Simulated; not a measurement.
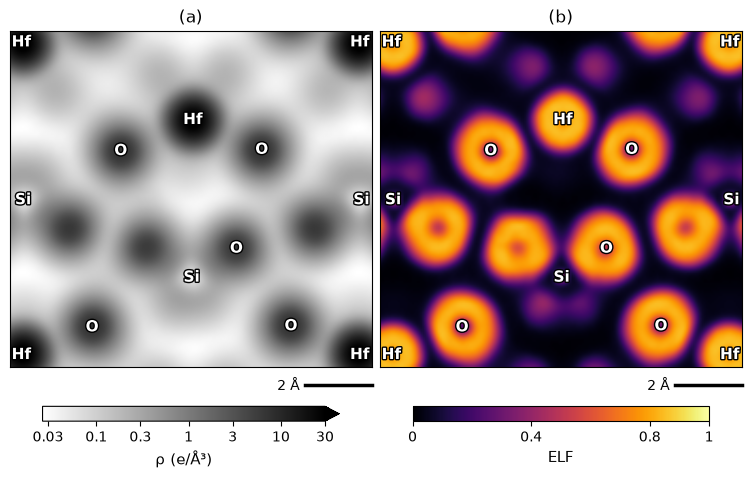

The picture shows: LiHf6Si6O24 (cell with a defect). (a) valence electron density; (b) ELF on the (110) plane of the calculation cell.

The SCF solution may not be the lowest one; spin-polarised.

All numbers below come from DFT PBE, scalar-relativistic, plane waves, PAW.

Input file:

```
crystal:
  lattice:
    - [-6.6449050321, 0.0, 0.0]
    - [0.0, -6.6449050321, 0.0]
    - [3.3224525161, 3.3224525161, 9.0224221621]
  atoms:
    - { symbol: Hf, position: [0.6666666667, 0.6666666667, 0.3333333333] }
    - { symbol: Hf, position: [1.0, 0.0, 0.0] }
    - { symbol: Hf, position: [0.3333333333, 0.3333333333, 0.6666666667] }
    - { symbol: Hf, position: [0.75, 0.25, 0.5] }
    - { symbol: Hf, position: [0.0833333333, 0.5833333333, 0.1666666667] }
    - { symbol: Hf, position: [0.4166666667, 0.9166666667, 0.8333333333] }
    - { symbol: Si, position: [0.25, 0.75, 0.5] }
    - { symbol: Si, position: [0.5833333333, 0.0833333333, 0.1666666667] }
    - { symbol: Si, position: [0.9146592413, 0.4157156529, 0.8312644887], spin: 0.143 }
    - { symbol: Si, position: [0.8333333333, 0.8333333333, 0.6666666667] }
    - { symbol: Si, position: [0.1666666667, 0.1666666667, 0.3333333333] }
    - { symbol: Si, position: [0.4868981459, 0.4925015852, -0.0015990994], spin: 0.143 }
    - { symbol: O, position: [0.1063129741, 0.2905220522, 0.2126259483] }
    - { symbol: O, position: [0.4379054907, 0.6184205287, 0.8864938013], spin: 0.143 }
    - { symbol: O, position: [0.7729796408, 0.9571887188, 0.5459592816] }
    - { symbol: O, position: [0.0054372294, 0.6896463075, 0.3792926149] }
    - { symbol: O, position: [0.3387705628, 0.0229796408, 0.0459592816] }
    - { symbol: O, position: [0.6671847483, 0.3557772418, 0.716544784], spin: 0.143 }
    - { symbol: O, position: [0.3738553855, 0.6896463075, 0.3792926149] }
    - { symbol: O, position: [0.7071887188, 0.0229796408, 0.0459592816] }
    - { symbol: O, position: [0.0405220522, 0.3563129741, 0.7126259483] }
    - { symbol: O, position: [0.7729796408, 0.5887705628, 0.5459592816] }
    - { symbol: O, position: [0.1063129741, 0.9221038961, 0.2126259483] }
    - { symbol: O, position: [0.4396463075, 0.2554372294, 0.8792926149] }
    - { symbol: O, position: [0.4112294372, 0.2270203592, 0.4540407184] }
    - { symbol: O, position: [0.7517848282, 0.5609065233, 0.1271555166], spin: 0.143 }
    - { symbol: O, position: [0.0778961039, 0.8936870259, 0.7873740517] }
    - { symbol: O, position: [0.3103536925, 0.6261446145, 0.6207073851] }
    - { symbol: O, position: [0.6436870259, 0.9594779478, 0.2873740517] }
    - { symbol: O, position: [0.9770203592, 0.2928112812, 0.9540407184] }
    - { symbol: O, position: [0.3103536925, 0.9945627706, 0.6207073851] }
    - { symbol: O, position: [0.6436870259, 0.3278961039, 0.2873740517] }
    - { symbol: O, position: [0.9793386166, 0.661577531, 0.9512172116], spin: 0.143 }
    - { symbol: O, position: [0.7094779478, 0.8936870259, 0.7873740517] }
    - { symbol: O, position: [0.0428112812, 0.2270203592, 0.4540407184] }
    - { symbol: O, position: [0.3761446145, 0.5603536925, 0.1207073851] }
    - { symbol: Li, position: [0.7125059676, 0.4931423395, 0.9191602176], spin: 0.143 }
  host:
    lattice:
      - [-3.3224525161, 3.3224525161, 3.007474054]
      - [3.3224525161, -3.3224525161, 3.007474054]
      - [3.3224525161, 3.3224525161, -3.007474054]
    atoms:
      - { symbol: Hf, position: [0.0, 0.0, 0.0] }
      - { symbol: Hf, position: [0.75, 0.25, 0.5] }
      - { symbol: Si, position: [0.25, 0.75, 0.5] }
      - { symbol: Si, position: [0.5, 0.5, 0.0] }
      - { symbol: O, position: [0.1347298444, 0.3189389224, 0.815790922] }
      - { symbol: O, position: [0.0689389224, 0.7531480004, 0.684209078] }
      - { symbol: O, position: [0.0689389224, 0.3847298444, 0.315790922] }
      - { symbol: O, position: [0.5031480004, 0.3189389224, 0.184209078] }
      - { symbol: O, position: [0.6810610776, 0.4968519996, 0.815790922] }
      - { symbol: O, position: [0.6152701556, 0.9310610776, 0.684209078] }
      - { symbol: O, position: [0.2468519996, 0.9310610776, 0.315790922] }
      - { symbol: O, position: [0.6810610776, 0.8652701556, 0.184209078] }
basis:
  ecutwfc: 420
  xc_grid: 2
kpoints:
  mp_grid: { grid: [2, 2, 2], shift: [0.0, 0.0, 0.0] }
hamiltonian:
  xc: pbe
scf:
  occupations: { method: gaussian, width: 0.02 }
  lower_state_search: "off"
output:
  forces: true
  stress: false
  eigenvalues: true
  populations: true
  charged_corrections:
    defect_position: [0.70833333, 0.5, 0.91666667]
    epsilon: [[12.6894, 0.0, 0.0], [0.0, 12.6894, 0.0], [0.0, 0.0, 12.4844]]
  write_density: true
  write_potential: true
  elf: true
  volumetric_format: npy
magnetization:
  spin_polarized: true
relax:
  adjacent_minimum: "off"
  f_tol: 0.03
  max_steps: 40
```

Command:

```sh
dft run input.yaml --threads 8 --pin off --max-ram 16384MiB --backend cpu --events-out ev --progress --plain --runs-dir out
```

The fields are those of the run's last geometry, not of the input's.

**Interpret the plot.**

- The section cuts through Hf, Si and O sites.
- Atoms just off the plane (O, 0.3 Å away and Li, 0.8 Å away) can leave unmarked features too.
- Si–O (1.64 Å): ρ at the midpoint is about 1.2 e/Å³; the ELF peaks at about 0.85 between the atoms.
- Hf–O (2.25 Å): the density is about 0.49 e/Å³ at the midpoint; the ELF peaks at about 0.85 in the valence shell of O, 0.6 Å from its nucleus, and drops to about 0.15 between the two atoms (no localised pair shows between them).
- Between the atoms the lowest density in this plane is 0.03 e/Å³.
- The features right at Hf lie inside the PAW spheres, where the map follows smoothed inner orbitals and isn't to be read closely.

Run time: the PBE relaxation behind this (37 atoms in its input) took 9.6 min of wall time on 8 threads of Arm Neoverse V1, with a peak memory of 3.3 GiB. The machine was shared, and the program was a development build.
